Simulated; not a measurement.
# Single-point calculation of Li8Nb8O23 (part 2 of 2)

Continued. System: Li8Nb8O23 (defect cell, 39 atoms in the cell). Method: DFT PBE, scalar-relativistic, plane waves, PAW, spin-polarised; cutoff 420 eV, 3×3×3 k-mesh, Gaussian smearing of 0.05 eV, collinear spins. The structure derives from an entry of the Crystallography Open Database.

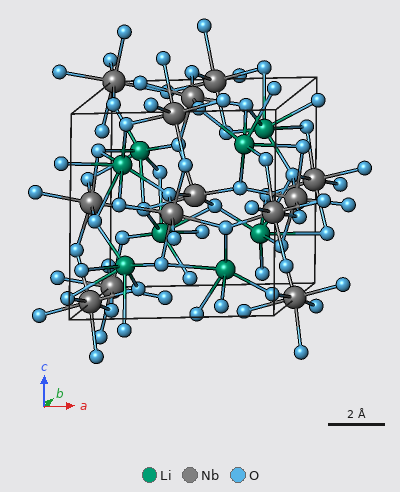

**Figure 1.** The structure as given in the input (ball-and-stick view of the cell of the calculation, seen slightly off an axis; bonded neighbours outside the cell are drawn too). An atom can appear more than once, as a periodic image.

**What the program printed, continued**
```
--- Forces (eV/Å), atoms counted from 1 ---
  atom   1  Li    -0.00343525    -0.00331019    -0.00116929
  atom   2  Li    -0.00297598     0.00240729     0.00266816
  atom   3  Li    -0.00055102     0.00290479    -0.00272474
  atom   4  Li     0.00055497    -0.00136873     0.00393025
  atom   5  Li    -0.00354405     0.00490982    -0.00590146
  atom   6  Li    -0.00024724    -0.00748253     0.00257276
  atom   7  Li    -0.00402422    -0.00283996     0.00055258
  atom   8  Li     0.01227840    -0.00271626    -0.00086211
  atom   9  Nb    -0.00610716    -0.00471582    -0.00094689
  atom  10  Nb     0.01426237     0.01074196    -0.00255454
  atom  11  Nb    -0.00331827     0.01786319    -0.01426749
  atom  12  Nb     0.00546104     0.01549271     0.00148266
  atom  13  Nb     0.00166973     0.00657813    -0.00172595
  atom  14  Nb    -0.00449982    -0.01455809     0.00111076
  atom  15  Nb    -0.01544899     0.01060092     0.01306800
  atom  16  Nb     0.01871728    -0.01795286    -0.00070622
  atom  17  O      0.00213097    -0.00133751     0.00432580
  atom  18  O     -0.00381626    -0.00367299    -0.00438905
  atom  19  O      0.00314393    -0.00084251    -0.00441776
  atom  20  O     -0.00120040    -0.00646240     0.00253428
  atom  21  O      0.00035432     0.00140142     0.00015810
  atom  22  O      0.00041239    -0.00324789     0.00039507
  atom  23  O     -0.00046150     0.00154222     0.00585700
  atom  24  O      0.00643061     0.00401886    -0.00471320
  atom  25  O     -0.01360750     0.01146567     0.00343212
  atom  26  O      0.00460937     0.00108696     0.01034557
  atom  27  O     -0.00905986     0.00041980    -0.00552266
  atom  28  O     -0.00003487    -0.00524498     0.00070008
  atom  29  O      0.00547802     0.00008049     0.00507502
  atom  30  O     -0.01255887    -0.00355752     0.00719032
  atom  31  O      0.00306852     0.00446719    -0.00569364
  atom  32  O      0.00101916    -0.00039881     0.00395958
  atom  33  O      0.00633067     0.00555143    -0.00368208
  atom  34  O      0.00681726    -0.00094516    -0.00156100
  atom  35  O     -0.00294534    -0.00385557     0.00840427
  atom  36  O      0.00198337    -0.00841345    -0.00207236
  atom  37  O     -0.00965682     0.00533257    -0.01291725
  atom  38  O      0.01135338    -0.01614426     0.00014114
  atom  39  O     -0.00858106     0.00219479    -0.00207359
  max |Σ_I F_I| component: 7.29e-6 eV/Å
--- Band table (eV; the first three rows and the last of 28) ---
  k-point 0 ↑: bands = ["-46.5876", "-46.5311", "-46.4722", "-46.4389", "-46.4239", "-46.3834", "-46.3724", "-46.3516", "-35.1944", "-35.1297", "-35.0591", "-34.9904", "-34.9222", "-34.9155", "-34.8348", "-34.8078", "-22.9711", "-22.8995", "-22.8384", "-22.8318", "-22.8287", "-22.8000", "-22.7639", "-22.7485", "-22.7453", "-22.7240", "-22.7154", "-22.6956", "-22.6709", "-22.6538", "-22.6018", "-22.5911", "-22.5716", "-22.5431", "-22.5175", "-22.5146", "-22.4991", "-22.4947", "-22.4841", "-22.4630",
      "-9.5098", "-9.2086", "-9.1891", "-9.1613", "-9.0340", "-8.9616", "-8.9266", "-8.8749", "-8.8659", "-8.8493", "-8.8021", "-8.7678", "-7.9792", "-7.9240", "-7.8862", "-7.8385", "-7.8174", "-7.7778", "-7.7480", "-7.7296", "-7.6644", "-7.6366", "-7.6017", "2.7555", "2.7796", "2.8056", "2.8276", "2.8739", "2.9164", "2.9526", "2.9721", "3.0323", "3.0635", "3.1219", "3.1747", "3.2394", "3.3190", "3.3450", "3.3714", "3.5462",
      "4.3043", "4.5657", "4.7290", "4.8034", "4.9765", "5.0250", "5.1322", "5.1653", "5.2330", "5.3384", "5.3895", "5.4145", "5.4637", "5.4681", "5.5109", "5.5286", "5.6375", "5.6731", "5.7792", "5.8152", "5.8700", "5.9401", "5.9952", "6.0380", "6.1486", "6.2169", "6.2265", "6.2472", "6.3022", "6.3943", "6.4285", "6.4702", "6.5836", "6.5929", "6.6422", "6.7729", "6.8414", "6.8958", "6.9954", "7.0554",
      "7.0846", "7.1101", "7.1877", "7.2052", "7.2765", "7.3082", "7.3390", "7.3477", "7.3914", "7.3986", "7.4674", "7.5415", "10.3118", "10.5534", "10.5645", "10.6343", "10.6791", "10.7318", "10.9400", "11.2255", "11.4485", "11.4868", "11.7436", "11.8307", "11.8791", "11.9644", "12.2278", "12.2848", "12.4722", "12.5753", "12.6935", "12.8388", "12.9209", "13.0862", "13.1831", "13.1978", "13.4202", "14.6415", "14.9755", "15.3537",
      "15.4194", "15.5069", "15.5260", "15.6892", "15.9864", "16.0403", "16.1122", "16.1494", "16.3823", "16.6888", "17.2275", "17.6963", "17.9308", "18.1598"]
  k-point 1 ↑: bands = ["-46.5875", "-46.5309", "-46.4723", "-46.4389", "-46.4238", "-46.3828", "-46.3730", "-46.3517", "-35.1944", "-35.1297", "-35.0591", "-34.9904", "-34.9222", "-34.9155", "-34.8348", "-34.8078", "-22.9633", "-22.8987", "-22.8366", "-22.8310", "-22.8002", "-22.7837", "-22.7646", "-22.7474", "-22.7442", "-22.7014", "-22.6756", "-22.6737", "-22.6644", "-22.6566", "-22.6493", "-22.5930", "-22.5714", "-22.5594", "-22.5404", "-22.5323", "-22.5143", "-22.5113", "-22.4944", "-22.4694",
      "-9.4123", "-9.2599", "-9.1437", "-9.0637", "-9.0127", "-8.9332", "-8.9143", "-8.8995", "-8.8374", "-8.7231", "-8.6168", "-8.5537", "-8.1955", "-8.0576", "-7.9753", "-7.9543", "-7.8829", "-7.8476", "-7.8032", "-7.7813", "-7.7173", "-7.6876", "-7.6333", "2.7941", "2.8236", "2.8766", "2.9056", "2.9385", "2.9669", "3.0434", "3.0907", "3.1258", "3.2811", "3.3259", "3.3703", "3.4880", "3.5222", "3.6153", "3.7182", "3.8541",
      "4.1454", "4.2274", "4.2522", "4.3809", "4.4688", "4.8126", "4.9074", "4.9857", "5.0448", "5.1919", "5.3109", "5.3273", "5.4023", "5.5033", "5.5465", "5.6117", "5.6494", "5.7175", "5.7618", "5.8413", "5.9199", "5.9787", "6.0464", "6.0590", "6.0906", "6.1204", "6.1777", "6.2294", "6.2996", "6.3983", "6.4412", "6.5290", "6.5813", "6.6430", "6.7236", "6.7720", "6.7878", "6.8551", "6.9023", "6.9263",
      "6.9913", "7.0839", "7.1086", "7.1297", "7.2050", "7.2253", "7.2917", "7.3450", "7.3940", "7.4363", "7.4715", "7.5341", "10.3001", "10.5781", "10.6850", "10.9663", "11.0567", "11.1067", "11.2118", "11.3638", "11.4891", "11.6359", "11.8038", "11.8501", "11.9905", "12.0936", "12.1560", "12.2163", "12.3469", "12.6433", "12.7234", "12.8406", "12.9183", "12.9749", "13.0402", "13.2197", "13.2849", "14.0031", "15.1832", "15.3704",
      "15.4308", "15.4963", "15.5919", "15.6899", "15.7777", "15.9219", "16.2164", "16.5116", "16.6254", "16.9668", "17.3283", "17.4576", "17.7234", "17.9619"]
  k-point 2 ↑: bands = ["-46.5874", "-46.5312", "-46.4720", "-46.4391", "-46.4238", "-46.3836", "-46.3721", "-46.3520", "-35.1944", "-35.1297", "-35.0591", "-34.9904", "-34.9222", "-34.9155", "-34.8348", "-34.8078", "-22.9709", "-22.8601", "-22.8327", "-22.8232", "-22.8012", "-22.7861", "-22.7622", "-22.7481", "-22.7248", "-22.7175", "-22.7071", "-22.6912", "-22.6879", "-22.6450", "-22.6181", "-22.6008", "-22.5772", "-22.5667", "-22.5434", "-22.5316", "-22.5149", "-22.4976", "-22.4948", "-22.4761",
      "-9.3903", "-9.2381", "-9.0625", "-9.0462", "-8.9805", "-8.9211", "-8.8862", "-8.8217", "-8.7841", "-8.6956", "-8.6741", "-8.6053", "-8.2791", "-8.1552", "-8.1327", "-7.9966", "-7.8958", "-7.8621", "-7.7754", "-7.7468", "-7.7109", "-7.6701", "-7.6310", "2.8195", "2.8851", "2.9069", "2.9433", "2.9625", "3.0107", "3.1022", "3.1740", "3.2330", "3.2870", "3.3616", "3.4015", "3.4490", "3.5436", "3.6735", "3.7886", "3.8788",
      "4.0356", "4.1679", "4.2311", "4.3266", "4.3867", "4.8047", "4.9060", "4.9512", "5.0336", "5.0994", "5.2130", "5.2884", "5.3696", "5.5152", "5.5627", "5.6282", "5.6782", "5.7560", "5.7835", "5.8548", "5.8815", "5.9211", "5.9908", "6.0201", "6.0697", "6.1549", "6.2037", "6.2592", "6.3654", "6.4368", "6.4849", "6.5176", "6.5971", "6.6650", "6.7354", "6.7732", "6.8213", "6.8650", "6.9100", "6.9266",
      "6.9782", "7.0390", "7.0946", "7.1465", "7.1701", "7.2068", "7.2402", "7.2725", "7.3405", "7.4116", "7.4452", "7.4927", "10.2726", "10.5809", "10.7060", "10.9330", "11.0346", "11.1112", "11.1656", "11.3401", "11.5675", "11.6291", "11.7516", "11.8792", "11.9517", "12.0540", "12.1344", "12.2415", "12.3337", "12.4293", "12.7625", "12.8495", "12.9008", "13.0132", "13.0879", "13.1670", "13.2420", "14.6509", "15.1969", "15.4065",
      "15.4515", "15.4715", "15.5748", "15.7020", "15.7882", "15.9676", "16.4356", "16.5913", "16.7300", "16.7959", "17.2801", "17.4836", "17.7681", "17.8970"]
  k-point 13 ↓: bands = ["-46.5168", "-46.4684", "-46.4580", "-46.3927", "-46.3817", "-46.3675", "-46.3084", "-46.2388", "-35.1868", "-35.1294", "-35.0587", "-34.9900", "-34.9219", "-34.9150", "-34.8347", "-34.8082", "-22.7957", "-22.7695", "-22.7567", "-22.7479", "-22.7332", "-22.6907", "-22.6887", "-22.6817", "-22.6650", "-22.6590", "-22.6403", "-22.6336", "-22.6214", "-22.5945", "-22.5867", "-22.5667", "-22.5610", "-22.5524", "-22.5504", "-22.5475", "-22.5171", "-22.4638", "-22.4585", "-22.2809",
      "-9.1661", "-9.0371", "-8.9203", "-8.8603", "-8.8133", "-8.7271", "-8.6896", "-8.6583", "-8.6422", "-8.6234", "-8.5873", "-8.5260", "-8.2382", "-8.1744", "-8.1606", "-8.1441", "-8.1320", "-8.0912", "-8.0555", "-8.0323", "-8.0110", "-7.9780", "-7.9497", "3.2040", "3.3189", "3.3618", "3.3871", "3.4385", "3.4790", "3.4976", "3.5380", "3.5816", "3.6585", "3.7006", "3.7299", "3.7511", "3.8807", "3.9740", "4.0378", "4.0916",
      "4.1782", "4.2444", "4.2958", "4.3359", "4.3838", "4.4653", "4.5060", "4.5652", "4.6566", "4.6921", "4.7430", "4.8746", "4.9660", "5.0318", "5.0832", "5.1673", "5.2342", "5.2993", "5.3458", "5.3723", "5.4887", "5.5987", "5.6343", "5.7163", "5.8673", "5.9512", "5.9836", "6.1035", "6.1847", "6.2636", "6.3954", "6.7131", "6.7621", "6.8250", "6.8462", "6.8953", "6.9333", "6.9783", "7.0494", "7.0787",
      "7.1080", "7.1536", "7.1705", "7.2097", "7.2506", "7.2811", "7.3075", "7.3638", "7.3812", "7.4347", "7.4519", "7.5521", "11.0173", "11.2315", "11.3062", "11.3602", "11.4671", "11.5457", "11.5802", "11.7012", "11.8637", "11.9434", "12.0232", "12.1203", "12.1803", "12.2638", "12.3323", "12.4466", "12.4864", "12.5924", "12.6289", "12.6793", "12.7665", "12.8398", "12.8580", "12.9259", "13.0338", "14.3528", "15.5919", "15.6757",
      "15.7602", "15.8749", "15.9310", "16.0069", "16.1994", "16.3294", "16.3937", "16.4633", "16.7498", "17.0362", "17.1986", "17.4099", "17.4817", "17.6416"]
--- Löwdin populations: 39 sites ---
  site symbol       q [e]    m [muB]
     0     Li      2.2599     0.0062
     1     Li      2.2649     0.0073
     2     Li      2.2553     0.0003
     3     Li      2.2602     0.0020
     4     Li      2.2763     0.0354
     5     Li      2.2647     0.0045
     6     Li      2.2543     0.0005
     7     Li      2.2559     0.0006
     8     Nb     11.5570     0.0020
     9     Nb     11.5796     0.2816
    10     Nb     11.5174     0.0197
    11     Nb     11.5343     0.0721
    12     Nb     11.5107     0.0220
    13     Nb     11.5283     0.0499
    14     Nb     11.5527     0.0086
    15     Nb     11.6411     0.4610
    16      O      6.7042     0.0001
    17      O      6.7463    -0.0002
    18      O      6.6754     0.0033
    19      O      6.7029     0.0026
    20      O      6.6939    -0.0032
    21      O      6.6837     0.0007
    22      O      6.7100    -0.0006
    23      O      6.7216     0.0012
    24      O      6.6537     0.0001
    25      O      6.6578    -0.0003
    26      O      6.7326     0.0006
    27      O      6.6733     0.0021
    28      O      6.7397     0.0002
    29      O      6.6637    -0.0064
    30      O      6.7269    -0.0002
    31      O      6.7328     0.0017
    32      O      6.6800     0.0103
    33      O      6.7157    -0.0002
    34      O      6.5956     0.0467
    35      O      6.6930    -0.0003
    36      O      6.6985    -0.0106
    37      O      6.7243    -0.0008
    38      O      6.7025     0.0004
  spilling = 0.005487 (of n_electrons = 266.000000)
--- Bader charges: 39 sites ---
  site symbol  charge [e]  shift [e]    m [muB]
     0     Li      0.8931     0.0009     0.0004
     1     Li      0.8916     0.0009     0.0002
     2     Li      0.8951     0.0008     0.0002
     3     Li      0.8890     0.0009     0.0003
     4     Li      0.8886     0.0009     0.0064
     5     Li      0.8919     0.0009    -0.0001
     6     Li      0.8931     0.0008     0.0002
     7     Li      0.8923     0.0008     0.0002
     8     Nb      2.7097     0.0037     0.0014
     9     Nb      2.5369     0.0050     0.2673
    10     Nb      2.7361     0.0042     0.0187
    11     Nb      2.7157     0.0037     0.0602
    12     Nb      2.7343     0.0036     0.0197
    13     Nb      2.7251     0.0035     0.0423
    14     Nb      2.7111     0.0036     0.0072
    15     Nb      2.4149     0.0051     0.4544
    16      O     -1.2461     0.0015     0.0002
    17      O     -1.2678     0.0012     0.0042
    18      O     -1.2131     0.0017     0.0048
    19      O     -1.2412     0.0017     0.0046
    20      O     -1.2338     0.0017     0.0199
    21      O     -1.2277     0.0016     0.0013
    22      O     -1.2448     0.0015     0.0110
    23      O     -1.2576     0.0016     0.0024
    24      O     -1.2007     0.0019     0.0138
    25      O     -1.2089     0.0022     0.0191
    26      O     -1.2652     0.0014     0.0022
    27      O     -1.2169     0.0016     0.0218
    28      O     -1.2673     0.0014     0.0010
    29      O     -1.2093     0.0021     0.0101
    30      O     -1.2581     0.0014     0.0006
    31      O     -1.2648     0.0015     0.0079
    32      O     -1.2240     0.0017     0.0198
    33      O     -1.2551     0.0015     0.0001
    34      O     -1.1387     0.0029     0.0327
    35      O     -1.2338     0.0017     0.0014
    36      O     -1.2331     0.0022     0.0058
    37      O     -1.2688     0.0013     0.0198
    38      O     -1.2419     0.0017     0.0011
  estimated error of the sums over rays = 4.2e-4 e
```

**Summary**

| quantity | value |
| --- | --- |
| outcome | converged |
| electrons treated | 266 |
| free energy | −51146.0301 eV |
| Fermi energy | 10.761 eV |
| gap on the k-point mesh | none (metallic) |
| net moment of the cell | 1.08 μB |
| integrated absolute moment | 1.16 μB |
| largest force (length of the vector) | 0.026 eV/Å |
| hardware | 4 threads of Intel Xeon @ 2.50GHz (Skylake/Cascade Lake), 32 GiB of memory available, shared host |
| wall time | 4.3 min (CPU time 16 min) |
| peak memory | 2.5 GiB |
